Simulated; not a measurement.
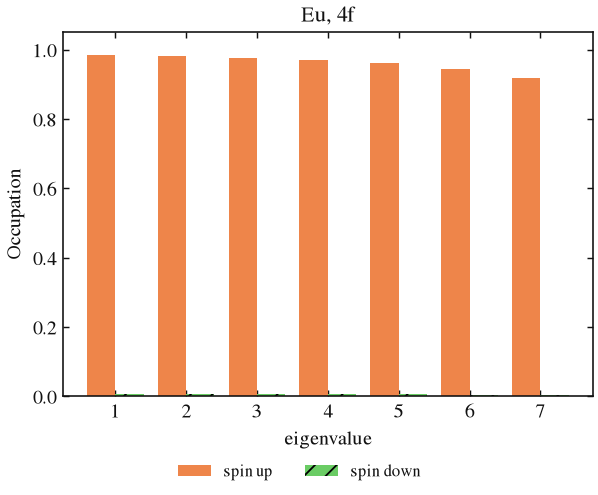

Eigenvalues of the local occupation matrix of the f shell (Löwdin-orthogonalised atomic projectors). System: EuGePd, space group P2_1/c (No. 14), 12 atoms in the cell. DFT PBEsol, scalar-relativistic, plane waves, PAW, spin-polarised, 6×6×6 k mesh, 420 eV cutoff, Gaussian smearing of 0.05 eV.

Counting eigenvalues over 0.6 as filled, Eu has 7 filled f states (f⁷), 7 up and 0 down; the eigenvalues sum to 6.8.

The run may have settled in a state above the lowest, so this need not be the ground state. Spin-orbit coupling is left out, which matters for Eu. Open shells can settle in several states, and this one need not be the lowest.

The PBEsol cell relaxation behind this (12 atoms in its input) needed 12 min of wall time on 8 threads of Arm Neoverse V1, with a peak memory of 4.3 GiB. The host was shared with other jobs. The program was a development build.
